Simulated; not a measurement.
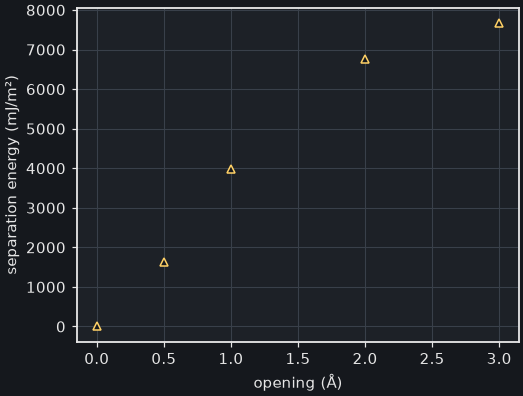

The plot gives the computed separation energy against opening for W, space group Pm-3n (No. 223).

Starting cell:
```xyz
16
Lattice="0.0000 -5.0320 0.0000 0.0000 0.0000 -5.0320 10.0641 0.0000 0.0000" Properties=species:S:1:pos:R:3 pbc="T T T"
W     4.4030    0.0000    0.0000
W     9.4351    0.0000    0.0000
W     1.8870   -2.5160   -2.5160
W     6.9191   -2.5160   -2.5160
W     9.4351   -2.5160   -3.7740
W     4.4030   -2.5160   -3.7740
W     9.4351   -2.5160   -1.2580
W     4.4030   -2.5160   -1.2580
W     0.6290   -5.0320   -2.5160
W     5.6610   -5.0320   -2.5160
W     3.1450    0.0000   -2.5160
W     8.1771    0.0000   -2.5160
W     1.8870   -1.2580   -5.0320
W     6.9191   -1.2580   -5.0320
W     1.8870   -3.7740   -5.0320
W     6.9191   -3.7740   -5.0320
```

Computed with an electronic-structure code: rigid opening of a crystal across a plane by lengthening cell vector c along the normal, one cut a cell, unrelaxed, by plane-wave density functional theory with PAW datasets, free energies less that of the undisturbed cell; scalar-relativistic. Level: PBEsol, no spin polarisation.

- wave cutoff: 420 eV
- k mesh: 8×8×4
- occupations: Gaussian
- smearing width: 0.15 eV
- k shift: (0, 0, 0) (mesh steps)
- start: relaxed
- height of the cut: 0 (fraction of cell vector c)

From this curve and the settings, what does the calculation give for the traction at the same points?

The traction goes from 0.00 GPa at opening 0.0 Å to 4.60 GPa at 3.0 Å, not monotonically, with a high of 48.43 GPa at 0.5 Å.

```csv
opening (Å),traction (GPa)
0.0,0.00
0.5,48.43
1.0,41.99
2.0,15.59
3.0,4.60
```

Cost: 5 of the runs behind this (PBEsol single point; inputs of 16 atoms) needed 37 s to 4.3 min of wall time each (median 2.3 min), on 2 threads of Arm Neoverse V1. Launch command: `dft run input.yaml --threads 2 --pin off --max-ram 5120MiB --backend cpu --events-out ev --progress --plain --runs-dir out`. The hosts were shared, so the times are rough. The program was a development build.
